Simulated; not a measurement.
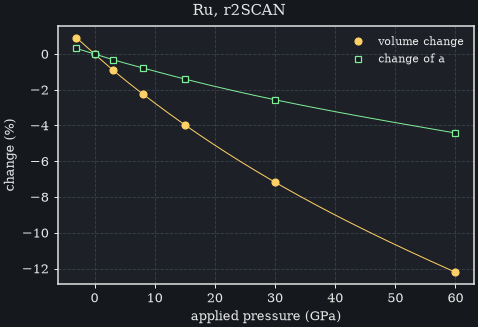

Caption: Volume change and change of a against applied pressure for Ru, space group P6_3/mmc (No. 194).

The change of b equals the change of a.

The volume change falls from 0.91 % at applied pressure −3 GPa to −12.21 % at 60 GPa. The change of a falls from 0.31 % at applied pressure −3 GPa to −4.42 % at 60 GPa. The solid is metallic at every point.

Method: volume, enthalpy and cell of a crystal along a series of hydrostatic pressures at zero temperature, keeping its symmetry; changes are against the given cell; the k mesh follows the cell and the gap; plane waves with PAW datasets, Γ-centred k mesh. Level: r2SCAN, no spin polarisation.

| setting | value |
| --- | --- |
| wave cutoff | 500 eV |
| occupations | Gaussian |
| k mesh at zero pressure | 18×18×10 |
| smearing width at zero pressure | 0.1 eV |

Cell as given: a = 2.703 Å, b = 2.702 Å, c = 4.266 Å, α = 90.00°, β = 90.00°, γ = 120.00°; 2 atoms.

Input of one of the runs behind the figure:
```
crystal:
  lattice:
    - [2.6815535007, 0.0, 0.0]
    - [-1.3407767503, 2.3222934533, 0.0]
    - [0.0, 0.0, 4.2347677993]
  atoms:
    - { symbol: Ru, position: [0.3333333333, 0.6666666667, 0.25] }
    - { symbol: Ru, position: [0.6666666667, 0.3333333333, 0.75] }
basis:
  ecutwfc: 500
kpoints:
  mp_grid: { grid: [18, 18, 10] }
hamiltonian:
  xc: r2scan
scf:
  occupations: { method: gaussian, width: 0.1 }
output:
  forces: true
  stress: true
  eigenvalues: true
relax:
  adjacent_minimum: "off"
  f_tol: 0.008
  max_steps: 50
  cell: { stress_tol: 0.08, p_target: 8.0 }
```

Run as:
```bash
dft run input.yaml --threads 1 --pin off --max-ram 2560MiB --backend cpu --events-out ev --progress --plain --runs-dir out
```

Run times: 7 timed runs behind this (inputs of 2 atoms) took 39 to 57 s of wall time each (median 42 s), on one thread of Arm Neoverse V2. For example: r2SCAN cell relaxation, 53 s. The hosts were shared with other jobs. The program was a development build.
